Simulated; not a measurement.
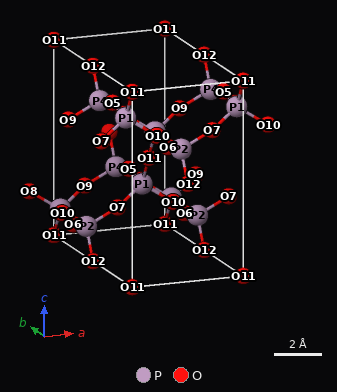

Starting structure of a crystal of PO2 (a generated structure, set up in Imma) (coarse preliminary run). The picture is a ball-and-stick view of the conventional cell (2 times the calculation's cell), seen slightly off an axis. Lengths and directions refer to the drawn axes.

Case: Si → P on all its sites, cell and atoms relaxed.

The calculation used an electronic-structure code, DFT LDA, scalar-relativistic, plane waves, PAW.

Input file:
```yaml
crystal:
  lattice:
    - [-2.5887150661, 4.6901351579, 4.3919903547]
    - [2.5887150661, -4.6901351579, 4.3919903547]
    - [2.5887150661, 4.6901351579, -4.3919903547]
  atoms:
    - { symbol: P, position: [0.9275554424, 0.844101521, 0.0834539215] }
    - { symbol: P, position: [0.7393524005, 0.155898479, 0.5834539215] }
    - { symbol: P, position: [0.0724445576, 0.155898479, 0.9165460785] }
    - { symbol: P, position: [0.2606475995, 0.844101521, 0.4165460785] }
    - { symbol: O, position: [0.1278353228, 0.8778353228, 0.25] }
    - { symbol: O, position: [0.8721646772, 0.1221646772, 0.75] }
    - { symbol: O, position: [0.7902925021, 0.5, 0.7902925021] }
    - { symbol: O, position: [0.2097074979, 0.0, 0.7097074979] }
    - { symbol: O, position: [0.2097074979, 0.5, 0.2097074979] }
    - { symbol: O, position: [0.7902925021, 0.0, 0.2902925021] }
    - { symbol: O, position: [0.0, 0.0, 0.0] }
    - { symbol: O, position: [0.5, 0.0, 0.5] }
basis:
  ecutwfc: 420
kpoints:
  mp_grid: { grid: [4, 4, 4] }
hamiltonian:
  xc: lda
scf:
  occupations: { method: gaussian, width: 0.1 }
output:
  forces: true
  stress: true
  eigenvalues: true
relax:
  adjacent_minimum: "off"
  f_tol: 0.05
  max_steps: 60
  cell: { stress_tol: 0.5 }
```

Run as
```bash
dft run input.yaml --threads 2 --pin off --max-ram 5120MiB --backend cpu --events-out ev --progress --plain --runs-dir out
```

> Where does the relaxation end?

The largest moves relative to the cell, 0.88 Å, are those of O5 and O6. O5 goes along −c. By element the largest moves are O 0.88 Å, P 0.61 Å. Cell: a 5.177 → 6.469 Å (+24.9 %), b 9.380 → 6.918 Å (−26.2 %), c 8.784 → 7.365 Å (−16.2 %). Volume −22.7 %. Among the contacts that change: P1–O10 1.588 → 1.683 Å, P1–O11 1.577 → 1.588 Å, P1–O5 1.590 → 1.598 Å. Among the angles between lasting bonds that change: O8–P4–O9 109.2° → 147.8°, O8–P4–O12 109.0° → 97.6°, O5–P4–O8 110.3° → 102.1°. The space group stays Imma (No. 74). Over 22 accepted moves (26 points after the start) the energy falls by 444 meV per atom. The largest force component goes from 0.8 to 0.04 eV/Å. Pressure: 21.73 GPa at the start and −0.10 GPa at the end. The line search rejected the trial steps at points 13, 17 of the run, counted from 0. The SCF was repeated twice at an unchanged geometry on a basis and grid sized afresh for the cell, which shifted the energy by 38.6 meV per atom at most.

After the run, drawn alike:

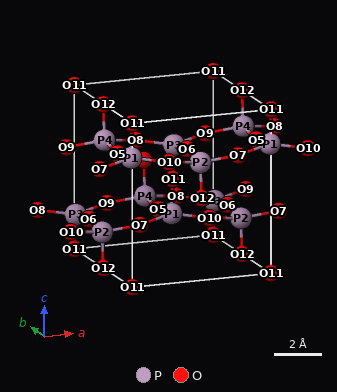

Run time: a run of the LDA cell relaxation behind this (12 atoms in its input) took 2.6 min on 2 threads of Arm Neoverse V2, with a peak memory of 0.54 GiB. The host was shared, so the time is rough. The program was a development build.
